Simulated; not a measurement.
A series of calculations on BiTe

## 1. Relaxation

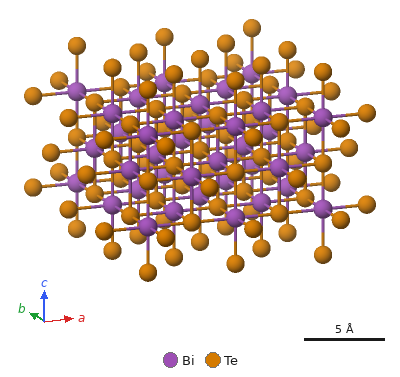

Starting structure of crystalline BiTe (set up in Fm-3m). A ball-and-stick model of the conventional cell (4 times the calculation's cell), repeated 2 × 2 × 1 with one cell outlined, seen slightly off an axis. Lengths and directions refer to the drawn axes.

Case: relaxed at 25 GPa.

Theory: DFT r2SCAN, scalar-relativistic, plane waves, PAW.

Input
```yaml
crystal:
  lattice:
    - [0.0, 2.9842989722, 2.9842989722]
    - [2.9842989722, 0.0, 2.9842989722]
    - [2.9842989722, 2.9842989722, 0.0]
  atoms:
    - { symbol: Bi, position: [0.0, 0.0, 0.0] }
    - { symbol: Te, position: [0.5, 0.5, 0.5] }
basis:
  ecutwfc: 500
kpoints:
  mp_grid: { grid: [12, 12, 12] }
hamiltonian:
  xc: r2scan
scf:
  occupations: { method: gaussian, width: 0.1 }
output:
  forces: true
  stress: true
  eigenvalues: true
relax:
  adjacent_minimum: "off"
  f_tol: 0.008
  max_steps: 50
  cell: { stress_tol: 0.08, p_target: 25.0 }
```

Question: Where does the relaxation end?

Answer: No atom moves by more than 0.005 Å relative to the cell. The volume changes by −2.5 %, with a = b = c 5.969 → 5.919 Å (−0.8 %). Some distances before and after: Bi1–Te2 2.984 → 2.960 Å. The space group stays Fm-3m (No. 225). After 2 accepted moves (4 points after the start) the energy has risen by 94.9 meV per atom. With the target pressure of 25 GPa, the enthalpy E + pV changes by −7.4 meV per atom. All forces vanish by symmetry, so only the cell relaxes. Pressure: 21.43 GPa at the start and 25.01 GPa at the end. The line search rejected the trial step at point 1 of the run, counted from 0. At 1 point the geometry stayed and the basis and grid were re-selected for the new cell (energy shift of 0.1 meV per atom at most each time). The run took about 70 core-seconds on a shared host.

History of the run:

| step | E − E(0), meV/atom | pressure, GPa | volume, Å³/atom | note |
| --- | --- | --- | --- | --- |
| 0 | 0.00 | 21.43 | 26.578 |  |
| 1 | 458.99 | 37.99 | 24.045 | rejected |
| 2 | 84.60 | 24.63 | 25.988 |  |
| 3 | 94.84 | 25.01 | 25.922 |  |
| 4 | 94.95 | 25.01 | 25.922 | same geometry, new basis |

## 2. Relaxation

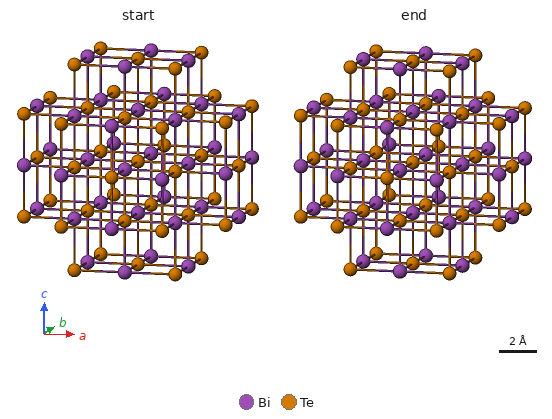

The structure of solid BiTe (set up in Fm-3m) before (left) and after (right) a relaxation, at one scale.

A ball-and-stick model of the conventional cell (4 times the calculation's cell), seen slightly off an axis. Lengths and directions refer to the drawn axes.

Case: relaxed at 50 GPa.

All numbers below come from DFT r2SCAN, scalar-relativistic, plane waves, PAW. Settings: plane-wave cutoff 500 eV; k-point mesh 12 × 12 × 12; occupations gaussian; smearing width 0.1 eV; target pressure 50 GPa; no spin polarisation; cell and atoms relaxed; force threshold 0.008 eV/Å; at most 50 steps.

> What changed between the two?

No atom moves by more than 0.005 Å relative to the cell. Cell: a = b = c 5.763 → 5.667 Å (−1.7 %). Volume −4.9 %. Near-neighbour distances that change, for instance: Bi–Te 2.882 → 2.833 Å. The space group stays Fm-3m (No. 225). The energy rises by 327 meV per atom in 3 accepted moves (5 points after the start). With the target pressure of 50 GPa, the enthalpy E + pV changes by −42.3 meV per atom. All forces vanish by symmetry, so only the cell relaxes. The pressure goes from 38.94 to 49.99 GPa. The line search rejected the trial step at point 1 of the run, counted from 0. The SCF was repeated once at an unchanged geometry on a basis and grid sized afresh for the cell, which shifted the energy by 0.2 meV per atom at most.

## 3. A change

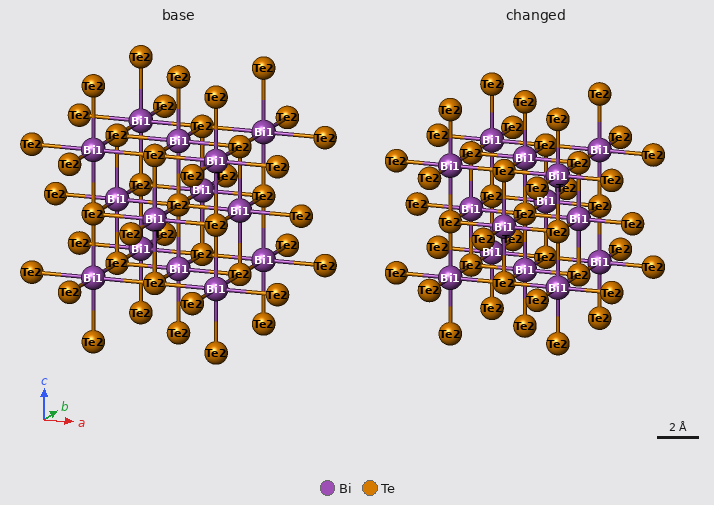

Left: a crystal of BiTe (set up in Fm-3m). Right: the same structure after one change, at the same scale. Style: ball-and-stick. Shown: the conventional cell (4 times the calculation's cell), slightly off an axis. Lengths and directions refer to the drawn axes.

Method: DFT r2SCAN, scalar-relativistic, plane waves, PAW. (plane-wave cutoff 500 eV; k-point mesh 12 × 12 × 12; occupations gaussian; smearing width 0.1 eV; no spin polarisation)

The crystal is put under a hydrostatic pressure of 50 GPa. Cell and atoms are relaxed at that pressure.

Q: And its effect?

A: Cell: a = b = c 6.467 → 5.667 Å (−12.4 %). Volume −32.7 %. No atom moves by more than 0.005 Å relative to the cell. Near-neighbour distances before and after: Bi–Te 3.233 → 2.833 Å. The space group stays Fm-3m (No. 225). It costs 1201 meV per atom. The pressure goes from 0.0 to 50.0 GPa.

## 4. Series

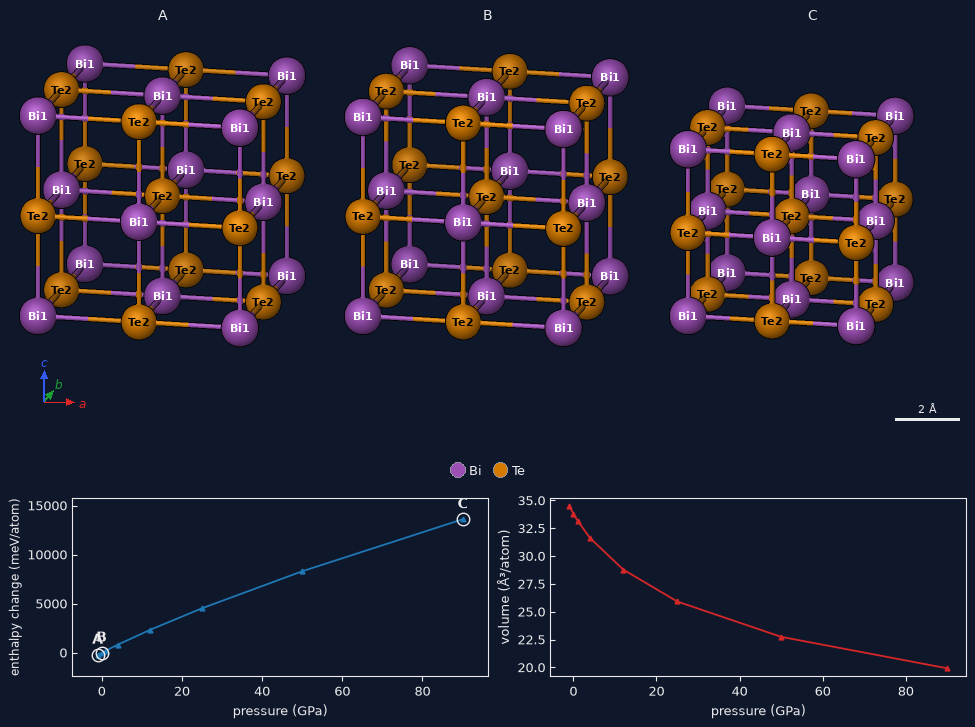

Members of a series of calculations on crystalline BiTe (set up in Fm-3m), marked on the first curve. A ball-and-stick model of the conventional cell (4 times the calculation's cell), seen slightly off an axis. Lengths and directions refer to the drawn axes.

Theory: DFT r2SCAN, scalar-relativistic, plane waves, PAW. Settings: plane-wave cutoff 500 eV; occupations gaussian; smearing width 0.1 eV; no spin polarisation. The k-mesh is chosen for each cell (12×12×12, 14×14×14).

How does the crystal respond to pressure?

Answer. The structure is relaxed at several pressures. A (pressure −1.0 GPa): enthalpy change −213 meV/atom, volume 34.52 Å³ per atom. B (pressure 0.0 GPa): enthalpy change 0.0 meV/atom, volume 33.80 Å³ per atom. C (pressure 90.0 GPa): enthalpy change 13598 meV/atom, volume 19.92 Å³ per atom. The rest compares A with C. Cell: a = b = c 6.512 → 5.421 Å (−16.8 %). Volume −42.3 %. Among the bonded contacts that change: Bi–Te 3.256 → 2.711 Å.
